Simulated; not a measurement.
## Energy of TaN along a strain of the cell

System: TaN (2 atoms in the cell).
Method: DFT PBEsol, scalar-relativistic, plane waves, PAW, no spin polarisation.

The 6 runs differ only in the geometry, by a strain of the cell at fixed fractional positions. Against run 4, the strain is εxx = η and εyy = η. The structure derives from an entry of the Crystallography Open Database.

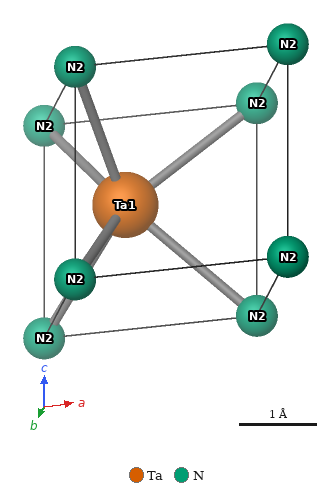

Figure 1. The structure of run 4 (ball-and-stick view of the cell of the calculation, seen at an oblique angle; atoms are numbered from 1 in the order of the input).

**Input of run 4**
```yaml
crystal:
  lattice:
    - [2.9971, 0.0, 0.0]
    - [-1.49855, 2.5955647377, 0.0]
    - [0.0, 0.0, 2.8707423432]
  atoms:
    - { symbol: Ta, position: [0.3333333333, 0.6666666667, 0.5] }
    - { symbol: "N", position: [0.0, 0.0, 0.0] }
basis:
  ecutwfc: 520.0
kpoints:
  mp_grid: { grid: [18, 18, 16] }
hamiltonian:
  xc: pbesol
scf:
  occupations: { method: gaussian, width: 0.15 }
output:
  forces: true
  stress: true
  eigenvalues: true
```

Command:
```bash
dft run input.yaml --threads 1 --pin off --max-ram 2048MiB --backend cpu --events-out ev --progress --plain --runs-dir out
```

Run 3 differs from it as follows:
```diff
-    - [2.9971, 0.0, 0.0]
-    - [-1.49855, 2.5955647377, 0.0]
+    - [2.9606, 0.0, 0.0]
+    - [-1.4803, 2.5639548105, 0.0]
```

**Results, with one run withheld**

```tsv
run	strain parameter η (%)	free energy per atom, from the lowest run given (meV)	pressure (GPa)
1	−4.8780	29.83	19.84
2	−3.6569	0.00	9.30
3	−1.2178	?	?
4	0.0000	25.08	−15.40
5	1.2212	65.94	−21.71
6	2.4390	120.32	−27.19
```

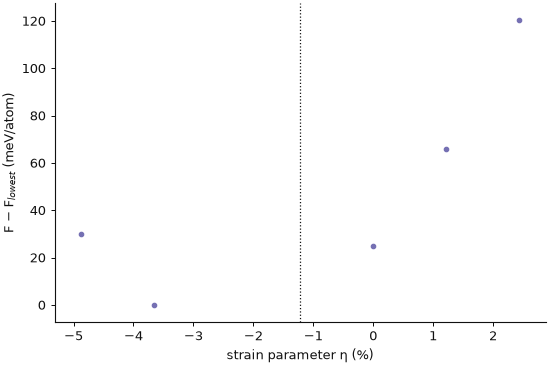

Figure 2. Free energy per atom of the runs given; the dotted line marks run 3.

What should run 3 give?

A cubic polynomial in the coordinate, fitted to the 5 runs given, misses them by at most 0.05 meV per atom. With x = η + 0.9749, it reads F = 3.1813 + 17.158 x + 5.5466 x² − 0.15328 x³ (meV per atom). At run 3 it gives −0.66 meV per atom, and the run itself gives −0.55. The fit has its minimum at η = −2.4334 %.

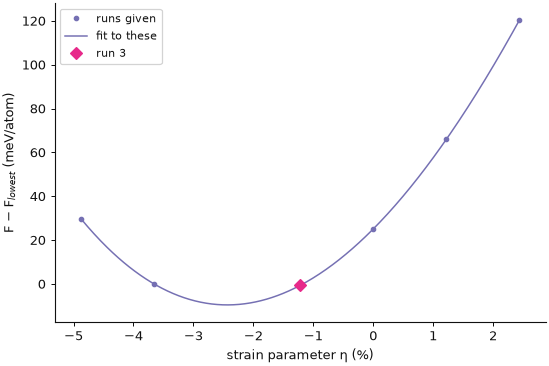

Figure 3. The fit and the withheld run.

**Output, shortened to warnings, some set-up lines, iterations and results (run 3)**
```
Basis set: ecut = 520 eV, 599 PW (Γ), exchange–correlation on 48×48×48 points (8 copies of the dense FFT grid, shifted against one another)
Symmetry: 12 space group operations
k-points: 333 of 5184 (time reversal used)
Initial density: superposition of atomic densities (neutral atoms: chi_scale 0, normalization atom), corrected by the library's trained network
[...]
SCF iter   1: F=—  HF=-10187.642987 eV  |F-HF|=—  |Δ(HF+E_count)|=         —  Δρ=1.66e-2  dr2=5.74e-2  ethr=1.77e-3  ⟨swp⟩=5.3  Hψ=21501  notcnv=0
SCF iter   2: F=—  HF=-10187.636888 eV  |F-HF|=—  |Δ(HF+E_count)|=   6.10e-3  Δρ=1.00e-2  dr2=2.44e-2  ethr=3.19e-4  ⟨swp⟩=1.0  Hψ=6993  notcnv=0
SCF iter   3: F=—  HF=-10187.631663 eV  |F-HF|=—  |Δ(HF+E_count)|=   5.22e-3  Δρ=1.08e-3  dr2=1.57e-4  ethr=1.36e-4  ⟨swp⟩=2.1  Hψ=5471  notcnv=0
SCF iter   4: F=—  HF=-10187.631586 eV  |F-HF|=—  |Δ(HF+E_count)|=   7.63e-5  Δρ=2.31e-4  dr2=7.24e-6  ethr=8.73e-7  ⟨swp⟩=2.0  Hψ=7034  notcnv=0
SCF iter   5: F=—  HF=-10187.631582 eV  |F-HF|=—  |Δ(HF+E_count)|=   3.78e-6  Δρ=2.00e-5  dr2=4.17e-8  ethr=4.02e-8  ⟨swp⟩=2.3  Hψ=6115  notcnv=0
SCF iter   6: F=-10187.631582 eV  HF=-10187.631582 eV  |F-HF|=9.46e-11  |Δ(HF+E_count)|=  6.06e-10  Δρ=3.70e-6  dr2=8.48e-10  ethr=2.32e-10  ⟨swp⟩=2.7  Hψ=16532  notcnv=0
SCF 1 converged in 6 iterations: F = -10187.631582 eV  dr2 = 8.48e-10
SCF converged after 6 iterations
Free energy (F): -10187.631582 eV
Harris-Foulkes:  -10187.631582 eV  (|F-HF|=9.46e-11)
Internal energy: -10187.630856 eV  (E = F + TS)
E sigma→0 (E₀):  -10187.631219 eV
Entropy (-TS):   -0.000727 eV (-0.363 meV/atom)
Fermi energy:    19.812657 eV
--- Per-component energies (eV) ---
  E_band       = -58.660416
  E_kinetic    = 498.001371
  E_local      = -613.294372  (includes V_loc(G=0)·N_el)
  E_nonlocal   = 62.436677
  E_hartree    = 205.161446
  E_xc         = -277.635295
  E_vxc        = -281.319251  (∫ρ·V_xc dr)
  E_paw        = -8395.233051  (= ΣΔE_a)
  E_vpaw       = -134.807323  (= ΣTr[D̂ρ^β])
  E_aug_tail   = 0.000065  (compensation charges beyond the density's cutoff)
  E_ewald      = -1667.309442
  E_core_change = 0.241745  (= ΣΔE_core)
  E_smearing   = -0.000727  (= −TS)
  E_closure    = 0.000000  (closes the sum)
  Σ components = -10187.631582   (vs F -10187.631582, Δ=0.00e0)
--- Forces (eV/Å), atoms counted from 1 ---
  atom   1  Ta     0.00000000     0.00000000     0.00000000
  atom   2  N      0.00000000     0.00000000     0.00000000
  max |Σ_I F_I| component: 8.88e-16 eV/Å
--- Stress (GPa, compression-positive) ---
      -10.475650      -0.000000       0.000000
       -0.000000     -10.475650       0.000000
        0.000000       0.000000      -3.679837
  P = ⅓ Tr σ = -8.2104 GPa (-82.104 kbar)
```

Notes: Spin–orbit coupling is left out, which matters for Ta.

Time and hardware: 6 timed runs behind this (PBEsol single point; inputs of 2 atoms) took 2.8 to 4.1 s of wall time each (median 3 s), on one thread of AMD EPYC 9R45 (Zen 5). The hosts were shared with other jobs. The program was a development build.
